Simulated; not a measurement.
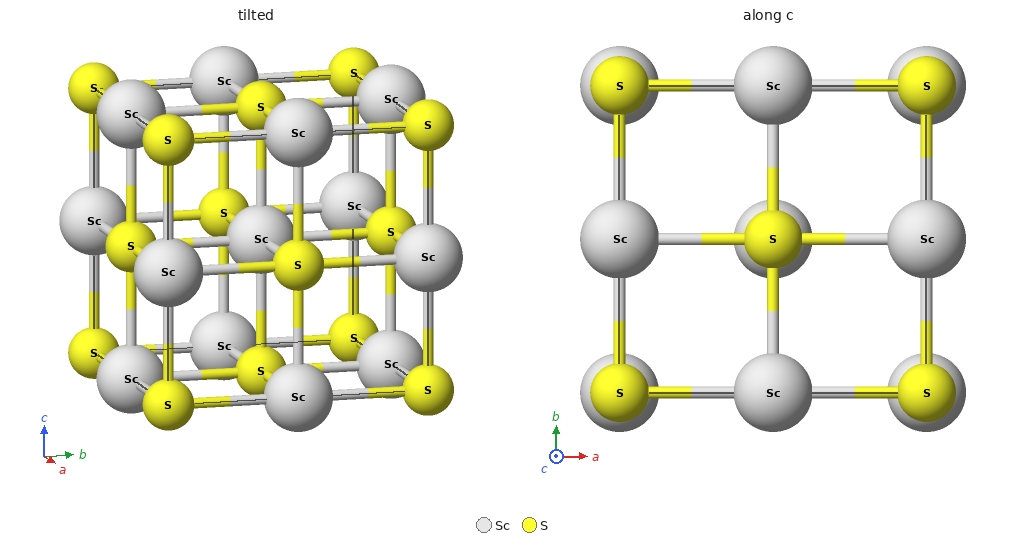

The figure gives a ball-and-stick picture of the atoms, viewed slightly off an axis and along the c axis. One conventional unit cell is framed, with atoms on its boundary repeated. Cell: a = 5.151 Å, b = 5.151 Å, c = 5.151 Å, α = 90.00°, β = 90.00°, γ = 90.00°.

- The formula is ScS.
- Space group Fm-3m (No. 225), lattice face-centred cubic.
- The arrangement is known as rock salt (NaCl type).
- In the cell are 4 Sc, 4 S, which makes 4 formula units.
- The coordination shell of Sc holds six S in an octahedral arrangement at about 2.6 Å. Around each S lie six Sc in an octahedral arrangement at about 2.6 Å.
- The bonds build a three-dimensional framework.

Its origin is a structure as deposited in the Crystallography Open Database. Earlier steps of the study may have refined or changed the cell and positions. It was run through an electronic-structure code as a DFT input.

Run time: the PBEsol phonon run behind this took 31 s (wall time) on one thread of Intel Xeon Platinum 8259CL (Skylake/Cascade Lake), with a peak memory of 0.71 GiB. The host was shared, and the program was a development build.
